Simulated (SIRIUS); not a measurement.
The calculation's input:

```
{
  "control": {
    "processing_unit": "cpu",
    "std_evp_solver_name": "lapack",
    "gen_evp_solver_name": "lapack",
    "verbosity": 2,
    "print_forces": true,
    "ortho_rf": true,
    "use_second_variation": true,
    "rmt_max": 3.0,
    "num_bands_to_print": 23,
    "save_wf": true
  },
  "parameters": {
    "electronic_structure_method": "full_potential_lapwlo",
    "xc_functionals": ["XC_GGA_X_PBE", "XC_GGA_C_PBE"],
    "core_relativity": "dirac",
    "valence_relativity": "iora",
    "num_fv_states": 23,
    "smearing": "fermi_dirac",
    "smearing_width": 0.0018374661,
    "pw_cutoff": 20,
    "gk_cutoff": 3.41,
    "lmax_apw": 10,
    "lmax_rho": 8,
    "lmax_pot": 8,
    "num_mag_dims": 0,
    "auto_rmt": 0,
    "ngridk": [8, 8, 8],
    "shiftk": [0, 0, 0],
    "num_dft_iter": 80,
    "energy_tol": 1e-07,
    "density_tol": 1e-05,
    "use_symmetry": true
  },
  "settings": {"tol_ne": 1e-10},
  "iterative_solver": {"type": "exact"},
  "mixer": {"type": "anderson", "beta": 0.5, "max_history": 8},
  "unit_cell": {
    "lattice_vectors": [[0.0, 5.2028771143, 5.2028771143], [5.2028771143, 0.0, 5.2028771143], [5.2028771143, 5.2028771143, 0.0]],
    "atom_types": ["Cd", "S"],
    "atom_files": {"Cd": "Cd.json", "S": "S.json"},
    "atoms": {"Cd": [[0.0, 0.0, 0.0]], "S": [[0.5, 0.5, 0.5]]}
  }
}
```

Run with:

```sh
OMP_NUM_THREADS=1 sirius.scf --input=sirius_start.json --output=start.json
OMP_NUM_THREADS=1 sirius.scf --input=sirius.json --output=output.json --task=1
```

Below, planes, directions and counts refer to the conventional cell (a = 5.51 Å, b = 5.51 Å, c = 5.51 Å, α = 90.00°, β = 90.00°, γ = 90.00°).

Space group Fm-3m; a cell that goes back to a database of computed crystals (as listed there, or changed since), not necessarily the ambient phase.

Level of theory: SIRIUS 7.12.0, Kohn-Sham DFT of a periodic cell, PBE, all-electron FP-LAPW.

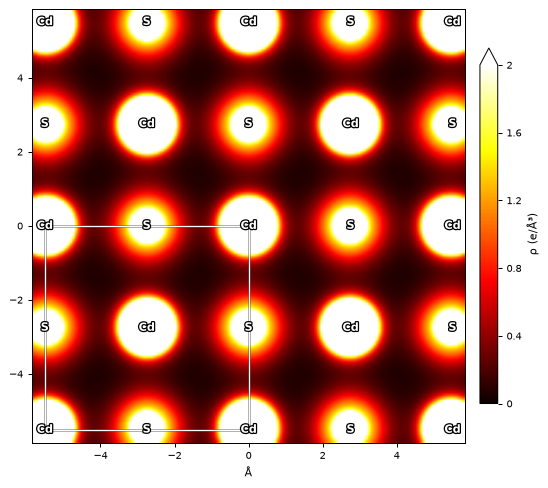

CdS. Electron density on the (001) plane of the conventional cell.

### What does the map show?

- Atoms in the plane: Cd and S.
- Cd–S (2.75 Å): the density is about 0.27 e/Å³ at the midpoint.
- Between the atoms the lowest density in this plane is 0.07 e/Å³.

The PBE single point behind this (2 atoms in its input) took 40 s of wall time on one thread of Arm Neoverse V2. The host was shared with other jobs.
